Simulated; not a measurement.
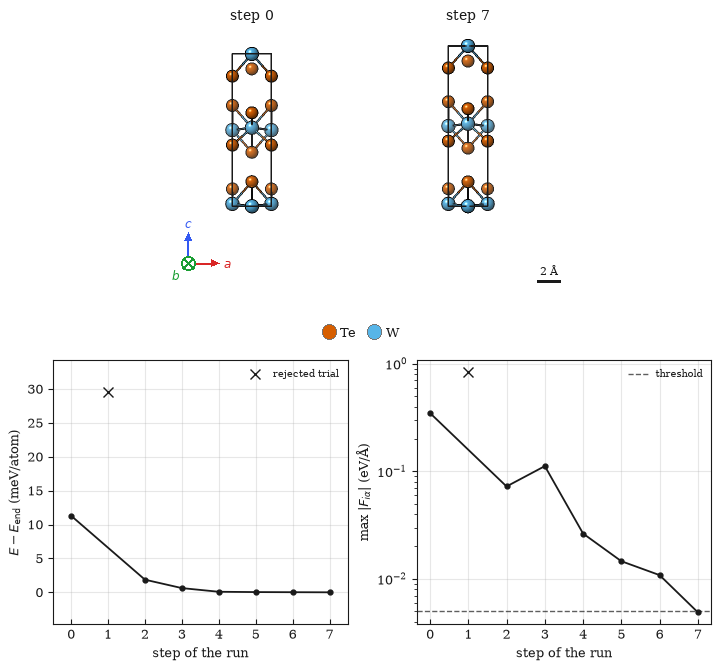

First and last geometry of a relaxation of a crystal of Te₂W (built on the measured structure type), with the history of the run. Style: ball-and-stick. Shown: the cell of the calculation, along the b axis.

All numbers below come from DFT, r2SCAN+rVV10, plane waves, PAW. (plane-wave cutoff 500 eV; k-point mesh 6 × 4 × 2; occupations fermi dirac; smearing width 0.02 eV; no spin polarisation; cell and atoms relaxed; force threshold 0.005 eV/Å)

> What do the curves and the structures tell?

The run was cut off at its time limit before it had confirmed the relaxation, so the last structure need not be the relaxed one. After 6 accepted moves (7 points after the start) the energy has fallen by 11.3 meV per atom. Largest force component: 0.35 eV/Å at the start, 0.0049 eV/Å at the end. Pressure: 1.21 GPa at the start and −0.01 GPa at the end. The line search rejected the trial step at point 1 of the run, counted from 0. The largest moves relative to the cell, 0.17 Å, are those of Te atoms. By element the largest moves are Te 0.17 Å, W 0.11 Å. The drawn cell changes as follows: a 3.488 → 3.506 Å (+0.5 %), b 6.265 → 6.283 Å (+0.3 %), c 13.626 → 14.329 Å (+5.2 %); the volume changes by +6.0 %. Near-neighbour distances that change, for instance: Te–W 2.817 → 2.834 Å, Te–W 2.730 → 2.717 Å, W–W 2.838 → 2.846 Å, Te–W 2.803 → 2.811 Å. The space group stays Pmn2_1 (No. 31).

Run time: the r2SCAN+rVV10 relaxation behind this (12 atoms in its input) was stopped at its time limit after 7.6 min of wall time on 4 threads of Arm Neoverse V1, with a peak memory of 2.1 GiB. Command: `dft run input.yaml --threads 4 --pin off --max-ram 7372MiB --backend cpu --events-out ev --progress --plain --runs-dir out`. The host was shared, so the time is rough. The program was a development build.
